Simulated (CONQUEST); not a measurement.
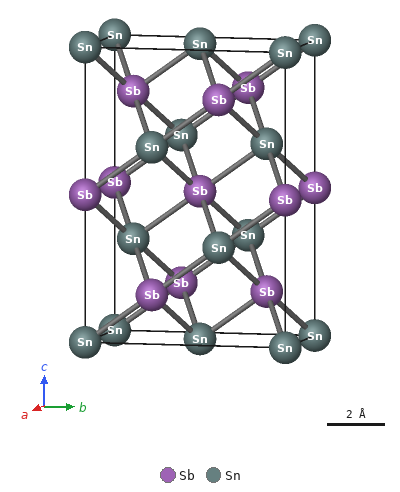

Figure 1. The input geometry (ball-and-stick view of the cell of the calculation, seen slightly off an axis). Near neighbours in the crystal (not all of them lie inside the picture): Sb has 6 Sn at 3.02 Å; Sn has 6 Sb at 3.02 Å.

Band-structure run of SnSb

- system: SnSb (12 atoms in the cell)
- method: Kohn-Sham DFT of a periodic cell, OLYP, PseudoDojo NC LDA, no spin polarisation (CONQUEST 1.3)

The structure derives from an entry of the Crystallography Open Database. It belongs to a series of runs on one base structure; here: volume scaled by 0.96.

What the program printed
```
Simulation cell dimensions:     4.2486 A  x     7.3588 A  x    10.5763 A

      Atomic coordinates (A )
         Atom         X         Y         Z  Species
            1    0.0000    0.0000    9.9932        1
            2    0.0000    4.6354    3.3311        1
            3    0.0000    9.2708   16.6553        1
            4    4.0144    2.3177   16.6553        1
            5    4.0144    6.9531    9.9932        1
            6    4.0144   11.5885    3.3311        1
            7    0.0000    0.0000    0.0000        2
            8    0.0000    4.6354   13.3243        2
            9    0.0000    9.2708    6.6621        2
           10    4.0144    2.3177    6.6621        2
           11    4.0144    6.9531    0.0000        2
           12    4.0144   11.5885   13.3243        2
    Using
        This calculation includes non-local pseudopotentials,
         with a maximum core radius of      7.49378415

    Job title: SnSb
    Job to be run: static calculation

    Ground state search:
      Support functions represented with PAO basis
      1:1 PAO to SF mapping
      Non-spin-polarised electrons
      Solving for the K matrix using diagonalisation
      Using Fermi-Dirac smearing

    Integration grid size:     40 x   72 x  100

    Integration grid spacing:  0.106 A  x 0.102 A  x 0.106 A

    Number of species:  2
    --------------------------------------------------------
    |   #  mass (au)  Charge (e)  SF Rad (A )  NSF  Label  |
    --------------------------------------------------------
    |   1    121.750      15.000        4.036   18  Sb     |
    |   2    118.710      14.000        4.142   18  Sn     |
    --------------------------------------------------------

    LibXC version:  6. 2. 2
    Using the GGA functional Handy & Cohen OPTX 01
    Using the GGA functional Lee, Yang & Parr

           radial cut-off to be used is taken to be max PAO cut-off radius for this species:    7.346847

           greatest ang. mom. for making density from PAOs:  2

           radial cut-off to be used is taken to be max PAO cut-off radius for this species:    7.493784

           greatest ang. mom. for making density from PAOs:  2
    Minimum blocs/proc is     4500. Maximum blocs/proc is     4500
    set_atom_dens: In set_atomic_density, electrons :     174.000000000000
 matrix_size & matrix_size_padH =          216         216

    Screened ion int: energy:    -763.511346580916 Ha

          Harris-Foulkes Energy            :     -1023.020685702941137 Ha
          GroundState Energy (E-(1/2)TS)   :     -1023.020958096365121 Ha
          Free Energy (E-TS)               :     -1023.021230489789104 Ha
          DFT Total Energy                 :     -1022.941853405447887 Ha
          Total number of electrons        :       174.000219466449664
      | Number of electrons      =       174.000219
      |* band energy as 2Tr[K.H] =      -149.908799006339166 Ha
      |  screened ion-ion energy =      -763.511346580915870 Ha
      |  Ha correction           =         1.487627421174250 Ha
      |  XC correction           =      -111.088167536860368 Ha
      | GS Energy as E-(1/2)TS   =     -1023.020958096365121 Ha
      | Free Energy as E-TS      =     -1023.021230489789104 Ha
      |* Harris-Foulkes energy   =     -1023.020685702941137 Ha
      |* DFT total energy        =     -1022.941853405447887 Ha
      |  estimated accuracy      =        -0.078832297493250 Ha
    get_E_and_F: Change in energy during last step of electronic optimisation:  0.00000E+00

    BIBLIOGRAPHY: Please consider citing the following references in the conquest.bib file

    CONQUEST:         Bowler2002pt, Miyazaki2004, Nakata2020
    Basis:            Bowler2019
    DM:               Bowler:2006xr
    Pseudopotentials: Hamann2013, Bowler2019
    XC references from LibXC:
      C. Lee, W. Yang, and R. G. Parr.,  Phys. Rev. B 37, 785 (1988)

    Warnings written to file Conquest_warnings; please check
```

File coords.dat
```
    4.2486218320     0.0000000000     0.0000000000
    0.0000000000     7.3588288740     0.0000000000
    0.0000000000     0.0000000000    10.5763427710
12
  0.0000000000   0.0000000000   5.2881713855 1 T T T
  0.0000000000   2.4529429555   1.7627237987 1 T T T
  0.0000000000   4.9058859185   8.8136189723 1 T T T
  2.1243109160   1.2264714815   8.8136189723 1 T T T
  2.1243109160   3.6794144370   5.2881713855 1 T T T
  2.1243109160   6.1323573925   1.7627237987 1 T T T
  0.0000000000   0.0000000000   0.0000000000 2 T T T
  0.0000000000   2.4529429555   7.0508951842 2 T T T
  0.0000000000   4.9058859185   3.5254475868 2 T T T
  2.1243109160   1.2264714815   3.5254475868 2 T T T
  2.1243109160   3.6794144370   0.0000000000 2 T T T
  2.1243109160   6.1323573925   7.0508951842 2 T T T
```

This output came from the following input.

The input
```
IO.Title SnSb
IO.Coordinates coords.dat
IO.FractionalAtomicCoords F
IO.Iprint 2
IO.Iprint_init 1
General.NumberOfSpecies 2
General.PseudopotentialType hamann
General.DistanceUnits A
General.FunctionalType -110131
General.DifferentFunctional T
AtomMove.TypeOfRun static
AtomMove.FullStress T
Grid.GridCutoff 120
DM.SolutionMethod diagon
Diag.MPMesh F
Diag.kT 0.00099223
minE.SCTolerance 1e-6
SC.MaxIters 100
minE.SelfConsistent F
General.LoadRho T
Diag.KspaceLines T
Diag.NumKptLines 12
Diag.NumKpts 6
IO.writeDOS T
%block ChemicalSpeciesLabel
1 121.750 Sb
2 118.710 Sn
%endblock
%block Diag.KpointLines
0.000000 0.000000 0.000000
0.500000 0.000000 0.000000
0.500000 0.000000 0.000000
0.500000 0.500000 0.000000
0.500000 0.500000 0.000000
0.000000 0.500000 0.000000
0.000000 0.500000 0.000000
0.000000 0.000000 0.000000
0.000000 0.000000 0.000000
0.000000 0.000000 0.500000
0.000000 0.000000 0.500000
0.500000 0.000000 0.500000
0.500000 0.000000 0.500000
0.500000 0.500000 0.500000
0.500000 0.500000 0.500000
0.000000 0.500000 0.500000
0.000000 0.500000 0.500000
0.000000 0.000000 0.500000
0.000000 0.500000 0.000000
0.000000 0.500000 0.500000
0.500000 0.000000 0.500000
0.500000 0.000000 0.000000
0.500000 0.500000 0.000000
0.500000 0.500000 0.500000
%endblock
```

Command:
```bash
Conquest (self-consistent run, then this one in the same folder)
```

Key numbers

| quantity | value |
| --- | --- |
| outcome | converged |
| space group (tolerance 0.01 Å) | R-3m (166) |
| electrons treated | 174 |
| Fermi energy of the self-consistent step | −4.127 eV |
| gap on the band path | 0.00 eV |
| hardware | 1 thread of AMD EPYC (Zen 3), 24 GiB of memory available, shared host |
| wall time | 23 s |
| peak memory | 1.2 GiB |

Notes

Further notes kept with the run: read_and_write: Functional in input file differs to pseudopotential but proceeding: -110131 -1012. Points of doubt noted for this run: output prints bohr positions as angstrom; potential of other functional.
